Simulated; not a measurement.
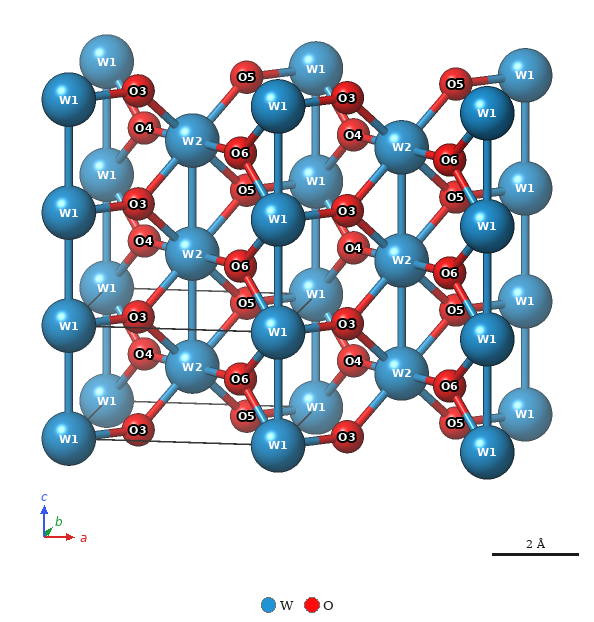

**Figure 1.** The structure as given in the input (ball-and-stick view of the cell of the calculation, repeated 2 × 1 × 3, seen slightly off an axis; atoms are numbered from 1 in the order of the input).

## What a change does: band-structure calculation on WO₂

System: WO₂ (P4₂/mnm, 6 atoms in the cell).
Method of run A: DFT PBE, scalar-relativistic, plane waves, PAW, no spin polarisation.

The structure derives from an entry of the Crystallography Open Database. Text and figures count atoms from 1; the logs count them from 0 in places.

## Input file, run A
```yaml
crystal:
  lattice:
    - [4.9966657511, 0.0, 0.0]
    - [0.0, 4.9966657511, 0.0]
    - [0.0, 0.0, 2.7000042461]
  atoms:
    - { symbol: W, position: [0.0, 0.0, 0.0] }
    - { symbol: W, position: [0.5, 0.5, 0.5] }
    - { symbol: O, position: [0.2804463552, 0.2804463552, 0.0] }
    - { symbol: O, position: [0.2195536448, 0.7804463552, 0.5] }
    - { symbol: O, position: [0.7195536448, 0.7195536448, 0.0] }
    - { symbol: O, position: [0.7804463552, 0.2195536448, 0.5] }
basis:
  ecutwfc: 420
kpoints:
  mp_grid: { grid: [8, 8, 14] }
  band_path:
    path:
      - [[0.0, 0.0, 0.0], [0.0, 0.5, 0.0], [0.5, 0.5, 0.0], [0.0, 0.0, 0.0], [0.0, 0.0, 0.5], [0.0, 0.5, 0.5], [0.5, 0.5, 0.5], [0.0, 0.0, 0.5]]
      - [[0.0, 0.5, 0.0], [0.0, 0.5, 0.5]]
      - [[0.5, 0.5, 0.0], [0.5, 0.5, 0.5]]
    npoints: 14
hamiltonian:
  xc: pbe
scf:
  occupations: { method: gaussian, width: 0.1 }
  n_extra_bands: 15
output:
  forces: true
  stress: true
  eigenvalues: true
  populations: true
  dos: { projected: true, de: 0.02, nscf_kmesh: { grid: [12, 12, 21] } }
  bader: true
  write_density: true
  write_potential: true
  elf: true
  volumetric_format: npy
```

Command:
```bash
dft run input.yaml --threads 1 --pin off --max-ram 2560MiB --backend cpu --events-out ev --progress --plain --runs-dir out
```

Hardware: 1 thread of Arm Neoverse V1, 24 GiB of memory available, shared host.

## Output, shortened to warnings, some set-up lines, iterations and results (run A)
```
Basis set: ecut = 420 eV, 1333 PW (Γ), exchange–correlation on 72×72×40 points (8 copies of the dense FFT grid, shifted against one another)
Symmetry: 16 space group operations
k-points: 120 of 896
Initial density: superposition of atomic densities (neutral atoms: chi_scale 0, normalization atom), corrected by the library's trained network
[...]
SCF iter   1: F=—  HF=-23040.624559 eV  |F-HF|=—  |Δ(HF+E_count)|=         —  Δρ=4.49e-3  dr2=7.85e-3  ethr=1.77e-3  ⟨swp⟩=5.6  Hψ=21498  notcnv=0  defer=291
SCF iter   2: F=—  HF=-23040.626264 eV  |F-HF|=—  |Δ(HF+E_count)|=   1.70e-3  Δρ=1.70e-3  dr2=1.43e-3  ethr=1.51e-5  ⟨swp⟩=2.2  Hψ=8922  notcnv=0  defer=541
SCF iter   3: F=—  HF=-23040.625692 eV  |F-HF|=—  |Δ(HF+E_count)|=   5.72e-4  Δρ=2.78e-4  dr2=3.13e-5  ethr=2.75e-6  ⟨swp⟩=2.0  Hψ=6767  notcnv=0  defer=541
SCF iter   4: F=—  HF=-23040.625586 eV  |F-HF|=—  |Δ(HF+E_count)|=   1.06e-4  Δρ=1.58e-4  dr2=1.32e-5  ethr=6.01e-8  ⟨swp⟩=2.0  Hψ=6134  notcnv=0  defer=541
SCF iter   5: F=-23040.625584 eV  HF=-23040.625584 eV  |F-HF|=1.20e-7  |Δ(HF+E_count)|=   2.37e-6  Δρ=1.51e-5  dr2=7.26e-8  ethr=2.53e-8  ⟨swp⟩=2.0  Hψ=5575  notcnv=0  …
SCF iter   6: F=-23040.625584 eV  HF=-23040.625584 eV  |F-HF|=6.34e-9  |Δ(HF+E_count)|=   1.61e-7  Δρ=3.17e-6  dr2=2.94e-9  ethr=1.40e-10  ⟨swp⟩=13.0  Hψ=36273  notcnv=0
SCF 1 converged in 6 iterations: F = -23040.625584 eV  dr2 = 2.94e-9
NSCF: frozen V_eff on 129 k-points
NSCF: frozen V_eff on 308 k-points
SCF converged after 6 iterations
Free energy (F): -23040.625584 eV
Harris-Foulkes:  -23040.625584 eV  (|F-HF|=6.34e-9)
Internal energy: -23040.619141 eV  (E = F + TS)
E sigma→0 (E₀):  -23040.622363 eV
Entropy (-TS):   -0.006443 eV (-1.074 meV/atom)
Fermi energy:    14.128082 eV
--- Per-component energies (eV) ---
  E_band       = -353.392925
  E_kinetic    = 1600.613411
  E_local      = -3154.922822  (includes V_loc(G=0)·N_el)
  E_nonlocal   = 191.800969
  E_hartree    = 1126.139601
  E_xc         = -826.188873
  E_vxc        = -850.513405  (∫ρ·V_xc dr)
  E_paw        = -17757.224659  (= ΣΔE_a)
  E_vpaw       = -392.658820  (= ΣTr[D̂ρ^β])
  E_aug_tail   = 0.009815  (compensation charges beyond the density's cutoff)
  E_ewald      = -4220.846581
  E_smearing   = -0.006443  (= −TS)
  E_closure    = -0.000000  (closes the sum)
  Σ components = -23040.625584   (vs F -23040.625584, Δ=0.00e0)
--- Forces (eV/Å), atoms counted from 1 ---
  atom   1  W      0.00000000    -0.00000000     0.00000000
  atom   2  W     -0.00000000     0.00000000     0.00000000
  atom   3  O      0.00260075     0.00260075     0.00000000
  atom   4  O     -0.00260075     0.00260075     0.00000000
  atom   5  O     -0.00260075    -0.00260075     0.00000000
  atom   6  O      0.00260075    -0.00260075     0.00000000
  max |Σ_I F_I| component: 1.73e-18 eV/Å
--- Stress (GPa, compression-positive) ---
        0.010060       0.000000       0.000000
        0.000000       0.010060       0.000000
        0.000000       0.000000      -0.030947
  P = ⅓ Tr σ = -0.0036 GPa (-0.036 kbar)
--- Löwdin populations: 6 sites ---
  site symbol       q [e]
     0      W     12.6412
     1      W     12.6412
     2      O      6.6259
     3      O      6.6259
     4      O      6.6259
     5      O      6.6259
  spilling = 0.004115 (of n_electrons = 52.000000)
--- Bader charges: 6 sites ---
  site symbol  charge [e]  shift [e]
     0      W      2.2669     0.0006
     1      W      2.2669     0.0006
     2      O     -1.1335     0.0003
     3      O     -1.1335     0.0003
     4      O     -1.1335     0.0003
     5      O     -1.1335     0.0003
  estimated error of the sums over rays = 3.2e-4 e
```

The input of run B differs as follows (lines with − go, lines with + come):
```diff
+  hubbard: { sites: [{ species: W, l: d, u_eff: 6.2 }] }
```

What does this change do to the results?

The total energies belong to different models, so their difference says nothing on which is more stable or more accurate. The pressure goes from 0.00 to 4.81 GPa. The largest force goes from 0.004 to 0.642 eV/Å. The SCF takes 9 iterations against 6. The two runs start from different initial densities, which also moves the count.

## Output, shortened to warnings, some set-up lines, iterations and results (run B)
```
Basis set: ecut = 420 eV, 1333 PW (Γ), exchange–correlation on 72×72×40 points (8 copies of the dense FFT grid, shifted against one another)
Symmetry: 16 space group operations
k-points: 120 of 896
Initial density: superposition of atomic densities (chi_scale 0.1, normalization cell, long waves of neutral atoms under a Hubbard term (reshape's long-wave potential 0.00 eV rms, cloud 2.28 Å wide))
[...]
SCF iter   1: F=—  HF=-23026.857190 eV  |F-HF|=—  |Δ(HF+E_count)|=         —  Δρ=9.99e-2  dr2=6.16e0  ethr=3.10e-3  ⟨swp⟩=5.7  Hψ=21527  notcnv=0  defer=167
SCF iter   2: F=—  HF=-23026.153989 eV  |F-HF|=—  |Δ(HF+E_count)|=   7.03e-1  Δρ=4.25e-2  dr2=6.56e-1  ethr=3.10e-3  ⟨swp⟩=2.0  Hψ=8825  notcnv=0  defer=961
SCF iter   3: F=—  HF=-23026.446473 eV  |F-HF|=—  |Δ(HF+E_count)|=   2.92e-1  Δρ=2.30e-2  dr2=2.59e-1  ethr=1.26e-3  ⟨swp⟩=2.0  Hψ=6628  notcnv=0  defer=973
SCF iter   4: F=—  HF=-23026.572030 eV  |F-HF|=—  |Δ(HF+E_count)|=   1.26e-1  Δρ=5.02e-3  dr2=1.64e-2  ethr=4.98e-4  ⟨swp⟩=2.7  Hψ=7448  notcnv=0  defer=974
SCF iter   5: F=—  HF=-23026.578285 eV  |F-HF|=—  |Δ(HF+E_count)|=   6.25e-3  Δρ=1.77e-3  dr2=3.82e-3  ethr=3.15e-5  ⟨swp⟩=2.3  Hψ=6675  notcnv=0  defer=972
SCF iter   6: F=—  HF=-23026.579750 eV  |F-HF|=—  |Δ(HF+E_count)|=   1.47e-3  Δρ=5.33e-4  dr2=2.42e-4  ethr=7.35e-6  ⟨swp⟩=2.1  Hψ=5700  notcnv=0  defer=972
SCF iter   7: F=—  HF=-23026.580014 eV  |F-HF|=—  |Δ(HF+E_count)|=   2.64e-4  Δρ=1.37e-4  dr2=1.45e-5  ethr=4.66e-7  ⟨swp⟩=2.0  Hψ=5851  notcnv=0  defer=972
SCF iter   8: F=—  HF=-23026.580024 eV  |F-HF|=—  |Δ(HF+E_count)|=   1.02e-5  Δρ=2.49e-5  dr2=3.06e-7  ethr=2.80e-8  ⟨swp⟩=2.0  Hψ=6142  notcnv=0  defer=972
SCF iter   9: F=-23026.580025 eV  HF=-23026.580025 eV  |F-HF|=5.22e-9  |Δ(HF+E_count)|=   3.09e-7  Δρ=7.58e-6  dr2=2.42e-8  ethr=1.92e-10  ⟨swp⟩=15.8  Hψ=38402  notcnv=0
SCF 1 converged in 9 iterations: F = -23026.580025 eV  dr2 = 2.42e-8
NSCF: frozen V_eff on 129 k-points
NSCF: frozen V_eff on 308 k-points
SCF converged after 9 iterations
Free energy (F): -23026.580025 eV
Harris-Foulkes:  -23026.580025 eV  (|F-HF|=5.22e-9)
Internal energy: -23026.573768 eV  (E = F + TS)
E sigma→0 (E₀):  -23026.576896 eV
Entropy (-TS):   -0.006257 eV (-1.043 meV/atom)
Fermi energy:    14.291527 eV
--- Per-component energies (eV) ---
  E_band       = -351.760805
  E_kinetic    = 1601.938678
  E_local      = -3153.637716  (includes V_loc(G=0)·N_el)
  E_nonlocal   = 191.090328
  E_hartree    = 1125.622566
  E_xc         = -826.614058
  E_vxc        = -851.006474  (∫ρ·V_xc dr)
  E_hubbard    = 13.244553  (on-site DFT+U / exact-exchange correction)
  E_vhub       = 1.359972  (the Hubbard potential's part of the band-sum identity)
  E_paw        = -17757.381435  (= ΣΔE_a)
  E_vpaw       = -392.761394  (= ΣTr[D̂ρ^β])
  E_aug_tail   = 0.009897  (compensation charges beyond the density's cutoff)
  E_ewald      = -4220.846581
  E_smearing   = -0.006257  (= −TS)
  E_closure    = 0.000000  (closes the sum)
  Σ components = -23026.580025   (vs F -23026.580025, Δ=0.00e0)
--- Forces (eV/Å), atoms counted from 1 ---
  atom   1  W      0.00000000    -0.00000000     0.00000000
  atom   2  W     -0.00000000     0.00000000     0.00000000
  atom   3  O     -0.45420886    -0.45420886     0.00000000
  atom   4  O      0.45420886    -0.45420886     0.00000000
  atom   5  O      0.45420886     0.45420886     0.00000000
  atom   6  O     -0.45420886     0.45420886     0.00000000
  max |Σ_I F_I| component: 1.67e-16 eV/Å
--- Stress (GPa, compression-positive) ---
        4.185358       0.000000       0.000000
        0.000000       4.185358       0.000000
        0.000000       0.000000       6.051652
  P = ⅓ Tr σ = 4.8075 GPa (48.075 kbar)
Occupation matrices written to [file]
--- Löwdin populations: 6 sites ---
  site symbol       q [e]
     0      W     12.5032
     1      W     12.5032
     2      O      6.6894
     3      O      6.6894
     4      O      6.6894
     5      O      6.6894
  spilling = 0.004538 (of n_electrons = 52.000000)
--- Bader charges: 6 sites ---
  site symbol  charge [e]  shift [e]
     0      W      2.3683     0.0005
     1      W      2.3683     0.0005
     2      O     -1.1841     0.0002
     3      O     -1.1841     0.0002
     4      O     -1.1841     0.0002
     5      O     -1.1841     0.0002
  estimated error of the sums over rays = 4.3e-4 e
```

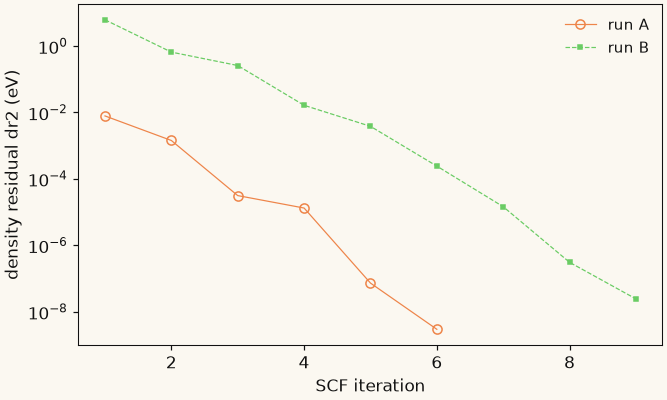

**Figure 2.** Convergence of the two runs: density residual dr2 against the SCF iteration. Run A takes 6 iterations in all, and run B takes 9.

## The two runs side by side

| quantity | run A | run B |
| --- | --- | --- |
| outcome | converged | converged |
| free energy per atom (eV) | −3840.1043 | −3837.7633 |
| energy per atom, smearing taken to zero (eV) | −3840.1037 | −3837.7628 |
| gap on the mesh (eV) | 0.00 | 0.00 |
| pressure (GPa) | 0.00 | 4.81 |
| largest force (eV/Å) | 0.004 | 0.642 |
| SCF iterations | 6 | 9 |
| irreducible k-points | 120 | 120 |
| plane waves at Γ | 1333 | 1333 |
| wall time (shared host) | 2.1 min | 2.3 min |

For both runs: Spin–orbit coupling is left out, which matters for W.
